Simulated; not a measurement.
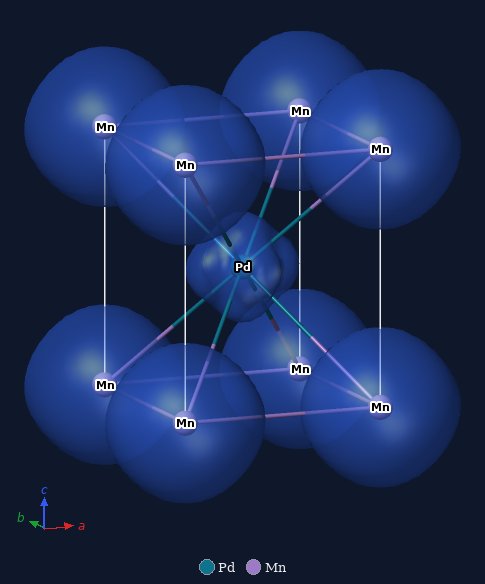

MnPd. Isosurface of the magnetisation density (up minus down) at +0.1 e/Å³ (blue), seen slightly off an axis. Sticks mark near contacts.

Space group P4/mmm; computed pressure about 3 GPa in this cell; spin-polarised.

Method: Kohn-Sham DFT of a periodic cell, PBE, built-in PAW.

The density is the valence pseudo-density of a PAW calculation; it isn't the true density close to the nuclei.

Which atoms carry the moments, and with what signs?

Answer. The largest spin moments sit on Mn: +3.9 μB in one cell of 2 atoms, with smaller moments on other sites: Pd (up to +0.35 μB): parallel main moments, as the calculation's own cell holds one site of this kind. The cell of the calculation (2 atoms) carries 4.4 μB of net spin moment.

The PBE single point behind this (2 atoms in its input) took 2.7 s on 2 threads of Intel Xeon 6975P-C (Granite Rapids), with a peak memory of 0.43 GiB. The host was shared, and the program was a development build.
